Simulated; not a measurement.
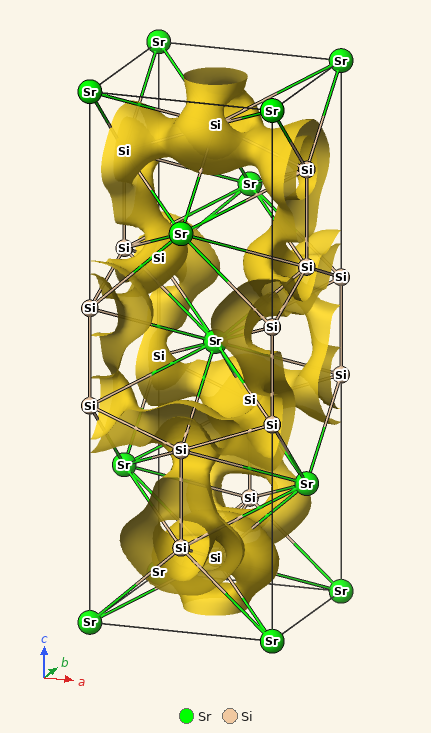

Figure. SrSi2. Isosurface of the ELF at 0.7 (yellow), seen slightly off an axis. Only the valence region is drawn (cores and ρ < 0.01 e/Å³ removed). Sticks mark near contacts.

Space group I4₁/amd; changed on purpose from its base cell (shift of Si3 along [0 0 1], its symmetry partners moved alike: -0.100 A in the relaxed cell; c/a of the conventional cell at fixed volume 2.8307); not relaxed (largest force 0.9 eV/Å).

Computed with DFT PBE, scalar-relativistic, plane waves, PAW.

```xyz
12
Lattice="4.5999 0.0000 0.0000 0.0000 4.5999 0.0000 0.0000 0.0000 13.0210" Properties=species:S:1:pos:R:3 pbc="T T T"
Sr    0.0000    0.0000    0.0000
Sr    2.3000    2.3000    6.5105
Sr    0.0000    2.3000    3.2553
Sr    2.3000    0.0000    9.7658
Si    0.0000    0.0000    5.3154
Si    2.3000    2.3000   11.8259
Si    2.3000    0.0000    2.0602
Si    0.0000    2.3000    8.5707
Si    2.3000    0.0000    4.4503
Si    0.0000    2.3000   10.9608
Si    0.0000    0.0000    7.7056
Si    2.3000    2.3000    1.1951
```

Where are the electrons localised?

The surface consists of one network that runs through the whole crystal, counted in one cell of 12 atoms. Regions shared between cells count once.

Values along some short contacts:
Si–Si (2.39 Å): the ELF peaks at about 0.90 between the atoms. Sr–Si (3.09 Å): the ELF peaks at about 0.85 in the valence shell of Si, 1.0 Å from its nucleus, and drops to about 0.10 between the two atoms.

The PBE single point behind this (6 atoms in its input) took 23 s of wall time on 4 threads of Arm Neoverse N1, with a peak memory of 0.75 GiB. Launch command: `dft run input.yaml --threads 4 --pin off --max-ram 8192MiB --backend cpu --events-out ev --progress --plain --runs-dir out`. The host was shared, and the program was a development build.
